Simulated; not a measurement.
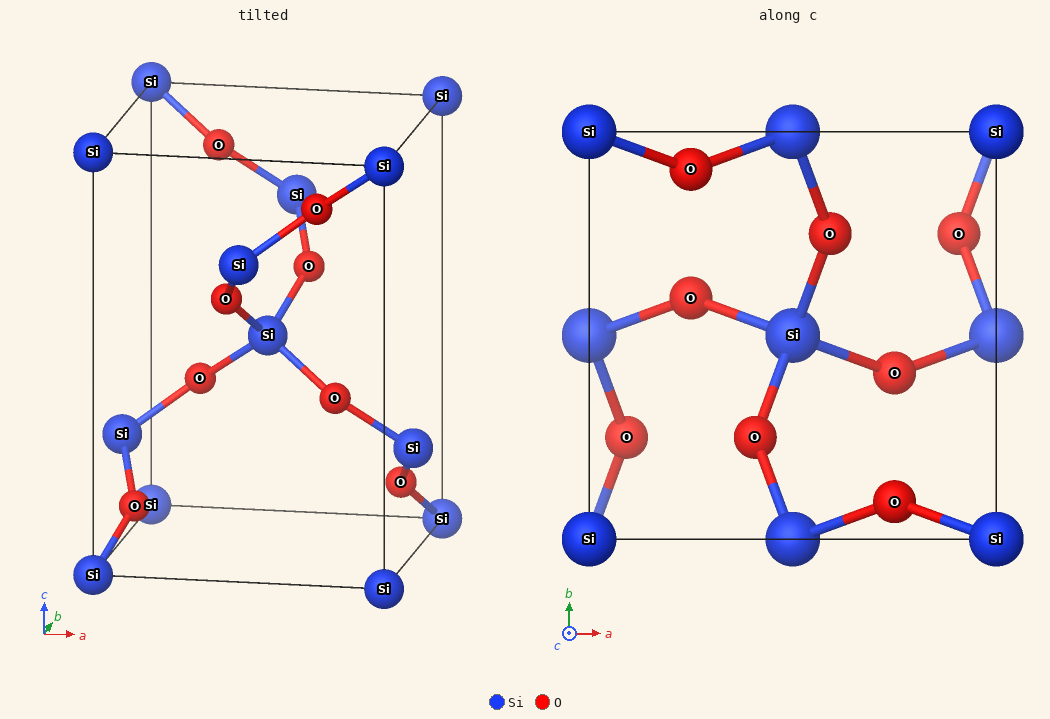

View slightly off an axis and along the c axis, drawn as a ball-and-stick model. One conventional unit cell is framed, with atoms on its boundary repeated. Cell: a = 5.03 Å, b = 5.03 Å, c = 7.38 Å, α = 90.00°, β = 90.00°, γ = 90.00°.

Its origin is a structure as deposited in the Crystallography Open Database. Earlier steps of the study may have refined or changed the cell and positions. The program was used for an electronic-structure calculation on it.

> Describe the crystal.

It has the composition SiO2. Space group I-42d (No. 122), lattice body-centred tetragonal. Cell content 4 Si, 8 O; Z = 4. Si is coordinated by four O in a tetrahedral arrangement at about 1.6 Å. The neighbours of O are two Si in a bent arrangement at about 1.6 Å. The bonds build a three-dimensional framework.

Method used: DFT PBE, scalar-relativistic, plane waves, PAW. It ran with a kinetic-energy cutoff of 420 eV, k-points about 0.29 Å⁻¹ apart, Gaussian smearing of 0.02 eV, no spin polarisation.

> Metal or not?

An insulator at this level, with a gap of 5.73 eV, direct.

> What does a Bader analysis give?

Si +3.30 e; O -1.65 e.

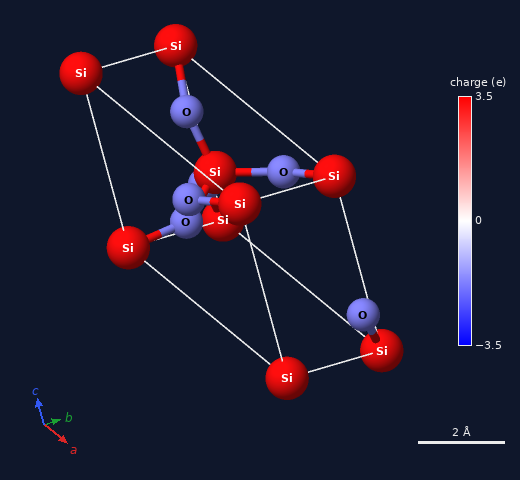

The atoms coloured by those charges. The run's cell of 6 atoms is drawn in a reduced setting, so axes and origin can differ from the first picture.

> Is the structure in equilibrium?

Yes. All forces vanish to within 0.01 eV/Å. The pressure is 0.0 GPa, close to zero.

Cost: a run of the PBE single point behind this (6 atoms in its input) took 2 min on one thread of Arm Neoverse V1, with a peak memory of 0.44 GiB. The command was `dft run input.yaml --threads 1 --pin off --max-ram 2560MiB --backend cpu --events-out ev --progress --plain --runs-dir out`. The host was shared, so the time is rough. The program was a development build.
